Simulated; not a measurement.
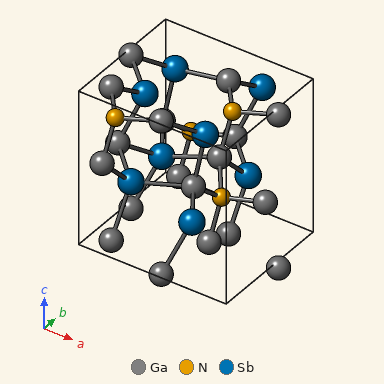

The image is a ball-and-stick drawing of a crystal, viewed slightly off an axis. The edges of the conventional unit cell are marked.

Formula: Ga₃Sb₂N. It takes space group Cc (No. 9) on a base-centred monoclinic lattice. Atoms per cell: 24 (12 Ga, 8 Sb, 4 N). N is linked to four Ga in a distorted tetrahedral arrangement. Sb bonds to four Ga in a distorted tetrahedral arrangement. Ga takes three kinds of site: 4a with two N and two Sb in a distorted tetrahedral arrangement; 4a with three Sb and one N; 4a with three Sb and one N in a distorted tetrahedral arrangement. The bonds build a three-dimensional framework.

The structure comes from a structure listed in the Materials Project, with elements exchanged, so it need not be a known form of the compound. A relaxation with DFT PBE, scalar-relativistic, plane waves, PAW gave the geometry drawn.

Time and hardware: the PBE cell relaxation behind this (12 atoms in its input) took 10 min (wall time) on 2 threads of AMD EPYC 9R45 (Zen 5), with a peak memory of 2 GiB. The host was shared, and the program was a development build.
